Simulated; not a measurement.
Consider FeSi₂.

Input file:

```
crystal:
  lattice:
    - [2.684, 0.0, 0.0]
    - [0.0, 2.684, 0.0]
    - [0.0, 0.0, 5.128]
  atoms:
    - { symbol: Fe, position: [0.0, 0.0, 0.0], spin: 3.0 }
    - { symbol: Si, position: [0.5, 0.5, 0.73] }
    - { symbol: Si, position: [0.5, 0.5, 0.27] }
hamiltonian:
  xc: r2scan
  pseudopotentials: { kind: paw }
magnetization:
  spin_polarized: true
kpoints:
  mp_grid: { grid: [10, 10, 5] }
scf:
  occupations: { method: fermi_dirac, width: 0.05 }
output:
  forces: true
  stress: true
  eigenvalues: true
  write_density: true
  write_potential: true
  elf: true
  volumetric_format: npy
```

Launched as:

```sh
dft run input.yaml --threads 2 --pin off --max-ram 5632MiB --backend cpu --events-out ev --progress --plain --runs-dir out
```

Below, planes, directions and counts refer to the conventional cell (a = 2.68 Å, b = 2.68 Å, c = 5.13 Å, α = 90.00°, β = 90.00°, γ = 90.00°).

Space group P4/mmm; the program warned that a starting moment wasn't kept; spin-polarised.

Level of theory: Kohn-Sham DFT of a periodic cell, r2SCAN, built-in PAW.

Predict the valence pseudo-density and electron localisation function between the atoms.

Answer. Fe–Si (2.35 Å): the density is about 0.46 e/Å³ at the midpoint; the ELF peaks at about 0.65 in the valence shell of Si, 0.9 Å from its nucleus, and is about 0.45 at the midpoint.
Si–Si (2.36 Å): ρ at the midpoint is about 0.6 e/Å³; the ELF peaks at about 0.95 between the atoms.

Does the calculation make it a metal, or give it a gap?

Answer. It has no gap at the Fermi level in this calculation.

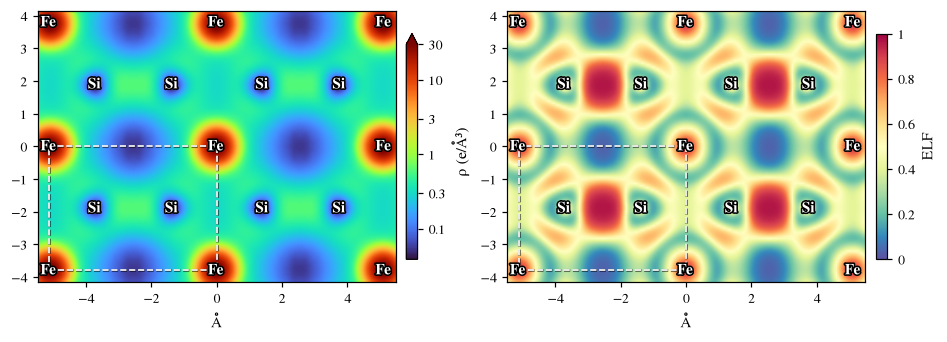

Computed valence pseudo-density and electron localisation function on the (11̄0) plane of the conventional cell, in this order. 

Timing: the r2SCAN single point behind this (3 atoms in its input) took 10 s of wall time on 2 threads of Arm Neoverse V2, with a peak memory of 0.46 GiB. The host was shared, and the program was a development build.
